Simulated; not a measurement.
# Energy of VIr along an even scaling of the cell

System: VIr (2 atoms in the cell).
Method: Kohn-Sham DFT of a periodic cell, PBE, built-in PAW, spin-polarised.

The 6 runs differ only in the geometry, by an even scaling of the cell at fixed fractional positions. The structure derives from an entry of the Crystallography Open Database.

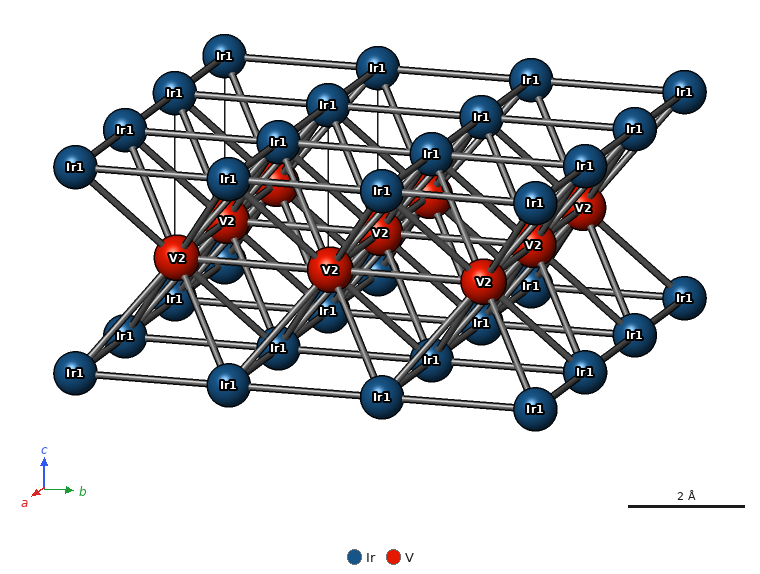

Figure 1. The structure of run 4 (ball-and-stick view of the cell of the calculation, repeated 3 × 3 × 1, seen slightly off an axis; atoms are numbered from 1 in the order of the input).

## Input of run 4
```yaml
crystal:
  lattice:
    - [2.7880804273, 0.0, 0.0]
    - [0.0, 2.7880804273, 0.0]
    - [0.0, 0.0, 3.6751795126]
  atoms:
    - { symbol: Ir, position: [0.0, 0.0, 0.0], spin: 0.6 }
    - { symbol: V, position: [0.5, 0.5, 0.5], spin: 2.0 }
hamiltonian:
  xc: pbe
  pseudopotentials: { kind: paw }
magnetization:
  spin_polarized: true
kpoints:
  mp_grid: { grid: [10, 10, 7] }
scf:
  occupations: { method: fermi_dirac, width: 0.05 }
output:
  forces: true
  stress: true
  eigenvalues: true
```

Command:
```bash
dft run input.yaml --threads 2 --pin off --max-ram 5120MiB --backend cpu --events-out ev --progress --plain --runs-dir out
```

Run 2 differs from it as follows:
```diff
-    - [2.7880804273, 0.0, 0.0]
-    - [0.0, 2.7880804273, 0.0]
-    - [0.0, 0.0, 3.6751795126]
+    - [2.7323037912, 0.0, 0.0]
+    - [0.0, 2.7323037912, 0.0]
+    - [0.0, 0.0, 3.6016561134]
```

## Results, with one run withheld

```csv
run,volume per atom (Å³),"free energy per atom, from the lowest run given (meV)",pressure (GPa)
1,13.164,35.63,16.76
2,13.444,?,?
3,14.004,0.00,−2.11
4,14.284,8.13,−7.10
5,14.564,24.53,−11.56
6,14.844,48.27,−15.53
```

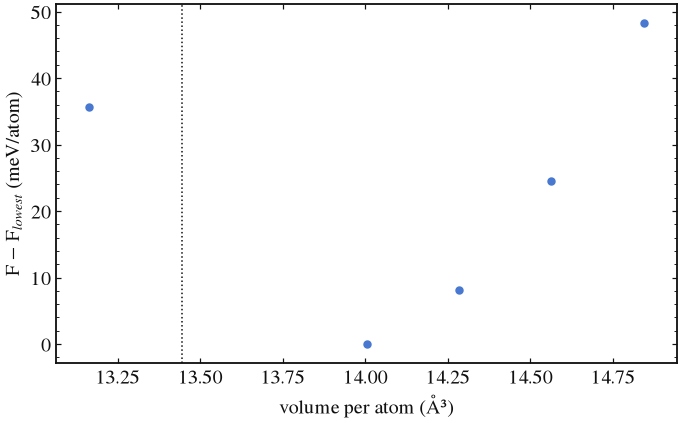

Figure 2. Free energy per atom of the runs given; the dotted line marks run 2.

Fit the runs given and predict run 2.

A cubic polynomial in V^(−2/3) (the Birch–Murnaghan form), fitted to the 5 runs given, misses them by at most 0.01 meV per atom. With x = V^(−2/3) − 0.17092 Å⁻², it reads F = 3.2069 − 3736 x + 8.8248e+05 x² + 1.6927e+06 x³ (meV per atom). At run 2 it gives 12.56 meV per atom, and the run itself gives 12.58. The slope of the fit gives a pressure −dF/dV of 9.75 GPa there, and the run prints 9.75 GPa. The fit has its minimum at 13.894 Å³ per atom, where V d²F/dV² gives 274 GPa. Cell shape and fractional positions are held, so this is the stiffness under even scaling; the relaxed bulk modulus wasn't computed.

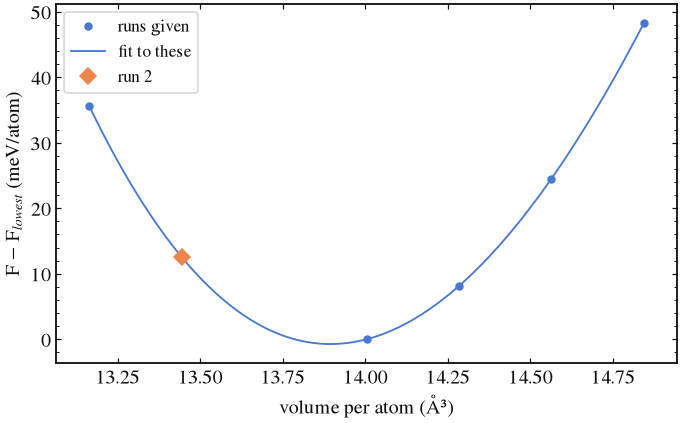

Figure 3. The fit and the withheld run.

## Output, shortened to warnings, some set-up lines, iterations and results (run 2)
```
WARN: the starting moments were not kept: the SCF closed with an absolute magnetisation of 9.3e-7 μB, where they sum to 2.6 μB in size (2 sites). That is at most 0.1 of that sum. Measured as dr2_m measures the in/out step, that magnetisation stands 4.8e-13 eV from none, at or under the dr2_threshold of 1.0e-7 eV: it is no larger than a step whose dr2_m would equal this threshold. The system may …
Basis set: ecut = 420 eV, 537 PW (Γ), exchange–correlation on 40×40×50 points (8 copies of the dense FFT grid, shifted against one another)
Symmetry: 16 space group operations
k-points: 84 of 700
Initial density: superposition of atomic densities (chi_scale 0.1, normalization cell)
[...]
SCF iter   1: F=—  HF=-14849.843092 eV  |F-HF|=—  |Δ(HF+E_count)|=         —  Δρ=1.29e-1 (↑1.29e-1 ↓6.34e-2)  dr2=1.89e0  dr2_m=2.04e0  M=0.349 μB ∫|m|=0.367 μB  β_m=0.30  …
SCF iter   2: F=—  HF=-14848.857261 eV  |F-HF|=—  |Δ(HF+E_count)|=   9.86e-1  Δρ=8.51e-2 (↑8.51e-2 ↓5.12e-2)  dr2=6.65e-1  dr2_m=1.04e0  M=0.316 μB ∫|m|=0.334 μB  β_m=0.60  …
SCF iter   3: F=—  HF=-14848.693201 eV  |F-HF|=—  |Δ(HF+E_count)|=   1.64e-1  Δρ=2.26e-2 (↑2.26e-2 ↓8.91e-3)  dr2=2.17e-1  dr2_m=4.02e-2  M=0.149 μB ∫|m|=0.172 μB  β_m=0.55  …
SCF iter   4: F=—  HF=-14848.684332 eV  |F-HF|=—  |Δ(HF+E_count)|=   8.87e-3  Δρ=1.36e-2 (↑4.28e-3 ↓1.36e-2)  dr2=8.01e-2  dr2_m=1.23e-2  M=0.078 μB ∫|m|=0.100 μB  β_m=0.50  …
SCF iter   5: F=—  HF=-14848.702752 eV  |F-HF|=—  |Δ(HF+E_count)|=   1.84e-2  Δρ=4.38e-3 (↑1.30e-3 ↓4.38e-3)  dr2=5.82e-3  dr2_m=1.69e-3  M=0.043 μB ∫|m|=0.055 μB  β_m=0.75  …
SCF iter   6: F=—  HF=-14848.704756 eV  |F-HF|=—  |Δ(HF+E_count)|=   2.00e-3  Δρ=1.39e-3 (↑4.69e-4 ↓1.39e-3)  dr2=4.14e-4  dr2_m=1.95e-4  M=0.017 μB ∫|m|=0.020 μB  β_m=0.88  …
SCF iter   7: F=—  HF=-14848.704789 eV  |F-HF|=—  |Δ(HF+E_count)|=   3.27e-5  Δρ=5.59e-4 (↑5.59e-4 ↓2.83e-4)  dr2=1.97e-4  dr2_m=8.08e-6  M=0.004 μB ∫|m|=0.005 μB  β_m=0.90  …
SCF iter   8: F=—  HF=-14848.704793 eV  |F-HF|=—  |Δ(HF+E_count)|=   3.94e-6  Δρ=2.36e-4 (↑2.36e-4 ↓7.64e-5)  dr2=1.28e-5  dr2_m=5.19e-6  M=0.002 μB ∫|m|=0.003 μB  β_m=0.95  …
SCF iter   9: F=—  HF=-14848.704790 eV  |F-HF|=—  |Δ(HF+E_count)|=   2.73e-6  Δρ=2.47e-5 (↑2.23e-5 ↓2.47e-5)  dr2=1.09e-7  dr2_m=1.15e-7  M=0.000 μB ∫|m|=0.000 μB  β_m=0.97  …
SCF iter  10: F=—  HF=-14848.704790 eV  |F-HF|=—  |Δ(HF+E_count)|=   5.26e-8  Δρ=5.17e-6 (↑3.98e-6 ↓5.17e-6)  dr2=3.01e-9  dr2_m=4.76e-9  M=0.000 μB ∫|m|=0.000 μB  β_m=0.99  …
SCF iter  11: F=—  HF=-14848.704790 eV  |F-HF|=—  |Δ(HF+E_count)|=  2.62e-10  Δρ=3.77e-7 (↑3.77e-7 ↓1.87e-7)  dr2=5.83e-11  dr2_m=8.04e-12  M=0.000 μB ∫|m|=0.000 μB  β_m=0.92 …
SCF iter  12: F=-14848.704790 eV  HF=-14848.704790 eV  |F-HF|=9.09e-11  |Δ(HF+E_count)|=  7.28e-12  Δρ=2.64e-7 (↑2.49e-7 ↓2.64e-7)  dr2=1.06e-10  dr2_m=1.17e-13  M=-0.000 μB …
SCF 1 converged in 12 iterations: F = -14848.704790 eV  dr2 = 1.06e-10
the search or the solves at the SCF's close seem to have found levels that the self-consistency loop had missed (the run counts 1). By its estimate they hold under 1e-12 electrons; where the run keeps them, the occupations were computed again with them
WARN: the starting moments were not kept: the SCF closed with an absolute magnetisation of 9.3e-7 μB, where they sum to 2.6 μB in size (2 sites). That is at most 0.1 of that sum. Measured as dr2_m measures the in/out step, that magnetisation stands 4.8e-13 eV from none, at or under the …
SCF converged after 12 iterations
Magnetization: -0.0000 μB (15.0000 up, 15.0000 down)
Absolute magnetization: 0.0000 μB (∫|ρ↑−ρ↓|, with the PAW one-centre terms)
Spin contamination: 0.0000 ħ² per cell (⟨S²⟩ above its minimum at these occupations)
Per-site moments (μB) at R_I (Å): [(2.2276608506256762e-8, 1.0894783085138746), (-7.326793400454804e-7, 1.0894783085138746)]
Free energy (F): -14848.704790 eV
Harris-Foulkes:  -14848.704790 eV  (|F-HF|=9.09e-11)
Internal energy: -14848.687689 eV  (E = F + TS)
E sigma→0 (E₀):  -14848.696240 eV
Entropy (-TS):   -0.017101 eV (-8.550 meV/atom)
Fermi energy:    21.915609 eV
--- Per-component energies (eV) ---
  E_band       = -224.243919
  E_kinetic    = 960.520271
[...]
```

The program warns: starting moments were lost or changed. Spin–orbit coupling is left out, which matters for Ir.

Timing: 6 timed runs behind this (PBE single point; inputs of 2 atoms) took 9.7 to 13 s of wall time each (median 11 s), on 2 threads of Intel Xeon at 2.7 GHz. The hosts were shared, so the times are rough. The program was a development build.
